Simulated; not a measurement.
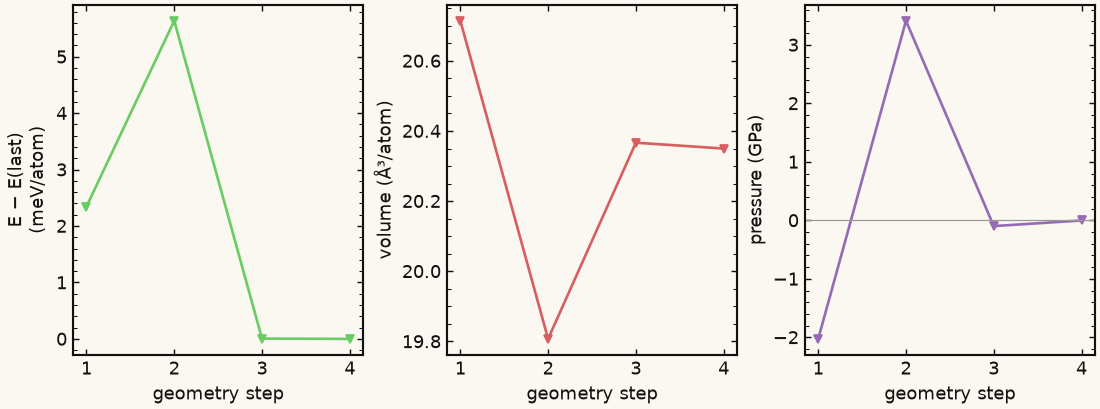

History of a geometry optimisation. The run: LuAu (Pm-3m, 2 atoms in the cell), by the program, DFT, LDA, all-electron LAPW, scalar-relativistic; cutoff 253.84 eV, 9×9×9 k-mesh, Fermi–Dirac smearing of 0.05 eV. Atoms and cell relax. A closing SCF on a freshly chosen basis isn't drawn.

The optimisation met its thresholds at geometry 4, counting the start as the first. The energy fell by about 2.3 meV/atom from the first step to the last. Step 2 went uphill and was rejected by the line search. All forces vanish by symmetry, so only the cell moves. The volume shrinks from 20.71 to 20.35 Å³ per atom (−1.8 %), overshooting to 19.81 at step 2, as the pressure goes from −2 GPa to about 0 GPa.

The run behind this (2 atoms in its input) took 68 s on one thread (processor not recorded). The program was a development build.
